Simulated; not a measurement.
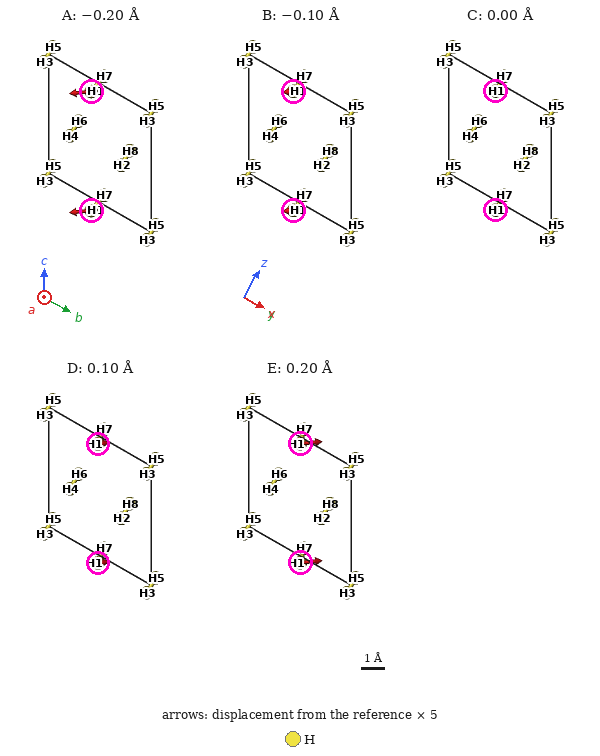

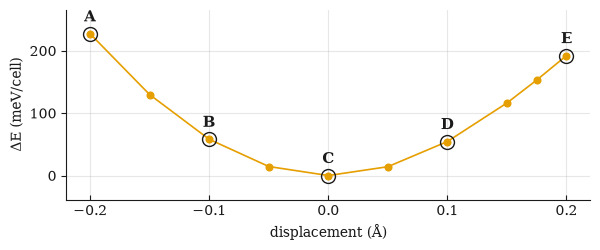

Energy scan for solid H (I4/mmm), in which H1 (one in each cell of 8 atoms) is moved along Cartesian [1 1 1], all else fixed. The lettered frames are marked on the plot. A ball-and-stick model of the cell of the calculation, seen along the a axis. The ringed atoms are those of the scanned coordinate. Red arrows: displacements from the reference.

The calculation used an electronic-structure code, DFT PBE, scalar-relativistic, plane waves, PAW. Settings: plane-wave cutoff 420 eV; k-point mesh 6 × 6 × 6; occupations gaussian; smearing width 0.05 eV; no spin polarisation. Energies (free energies at the smearing named) are counted from the relaxed crystal.

**Read off the main features of the energy profile.**

Of the computed points the lowest is at the displacement 0.00 Å, 0.0 meV/cell. At the ends of the scan the energy is 227.0 meV/cell (−0.20 Å) and 192.1 meV/cell (0.20 Å). A fit over the points gives a curvature at zero of about 11 eV/Å². The well is lopsided: at ±0.200 Å the energy is 1.2 times higher on the negative side. The distortion takes the space group from I4/mmm to Cm.

The computed points:

```csv
displacement (Å),ΔE (meV/cell)
−0.200,227.0
−0.150,129.6
−0.100,58.0
−0.050,14.5
0.000,0.0
0.050,14.2
0.100,54.5
0.150,116.2
0.175,152.9
0.200,192.1
```

Cost: 9 of the runs behind this (PBE single point; inputs of 8 atoms) needed 2.7 to 7.3 s of wall time each (median 7.2 s), on one thread of Arm Neoverse V1. Launch command: `dft run input.yaml --threads 1 --pin off --max-ram 2560MiB --backend cpu --events-out ev --progress --plain --runs-dir out`. The hosts were shared, so the times are rough. The program was a development build.
